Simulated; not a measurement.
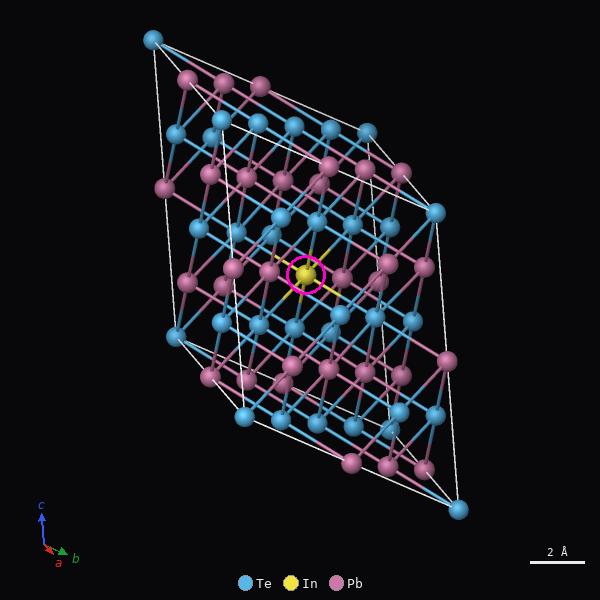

Drawn in the ball-and-stick manner and seen slightly off an axis. Atoms at the boundary of the supercell (the box) are drawn once for each face, edge or corner they touch. The host is TePb, in a cell of 32 sites, and the cell is neutral. A ring marks the defect's site.

> What kind of defect was put in?

Indium on a lead site (a substitutional impurity). It is bonded to six Te in an octahedral arrangement at about 3.2 Å.

Results below were computed with an electronic-structure code, DFT PBEsol, scalar-relativistic, plane waves, PAW; the settings were a cutoff energy of 420 eV, k-points on a 2×2×2 grid, Gaussian smearing of 0.02 eV, collinear spins.

> Is there a net moment in the defective cell?

Yes, a net moment of 0.5 μB per cell in this solution.

The atoms were relaxed in the host's cell with the program, DFT PBEsol, scalar-relativistic, plane waves, PAW.

Cost: the PBEsol relaxation behind this (32 atoms in its input) took 46 s of wall time on 8 threads of Intel Xeon Platinum 8581C (Emerald Rapids), with a peak memory of 4.9 GiB. The machine was shared, so the time is rough. The program was a development build.
